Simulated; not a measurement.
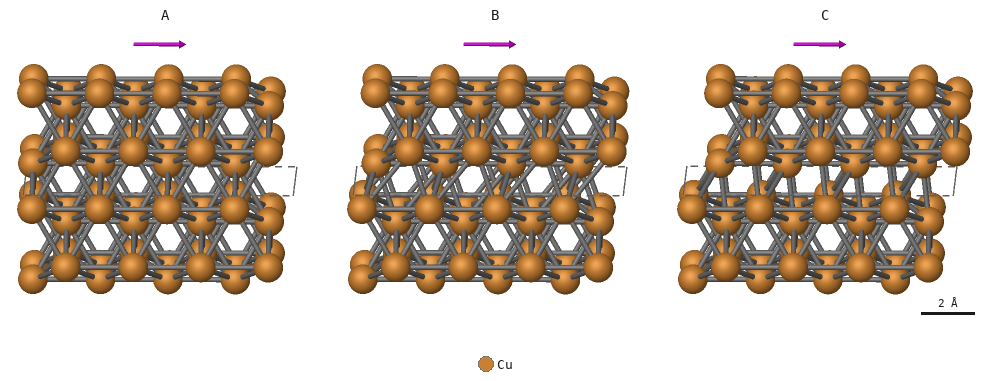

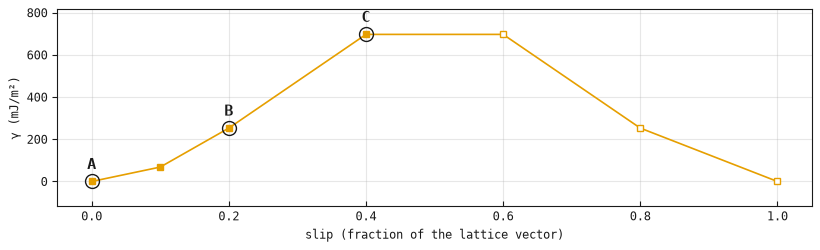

Energy scan for solid Cu (P6_3/mmc), in which the crystal above a cut along the (1 0 0) plane of the conventional cell (between a plane of Cu below and one of Cu above, 1.48 Å apart) is slid rigidly by fractions of an in-plane lattice vector 2.57 Å long (a generalised stacking fault). One cut stands in each cell, which starts 8.9 Å high; nothing is relaxed, and the dashed outline marks the cut, the arrow on top the direction of slip. The lettered frames are marked on the plot. Hollow markers are points alike by symmetry, not computed again. A ball-and-stick model of the layers on both sides of the cut, seen from the side, nearly along the cut plane.

The calculation used DFT PBE, scalar-relativistic, plane waves, PAW. (plane-wave cutoff 420 eV; k-point mesh 23 × 14 × 7; occupations gaussian; smearing width 0.15 eV; no spin polarisation). Energies (free energies at the smearing named) are counted from the relaxed crystal.

What does the scan show?

Answer. The curve starts and ends at zero, since a full lattice vector restores the crystal. Its highest computed point is 697 mJ/m² at slip 0.40 and 0.60. The points are too sparse to place its extrema closely. Relaxation across the fault would lower the values.

Cost: 4 of the runs behind this (PBE single point; inputs of 8 atoms) needed 90 s to 3.4 min of wall time each, on 2 threads of Arm Neoverse V1. Launch command: `dft run input.yaml --threads 2 --pin off --max-ram 5120MiB --backend cpu --events-out ev --progress --plain --runs-dir out`. The hosts were shared, so the times are rough. The program was a development build.
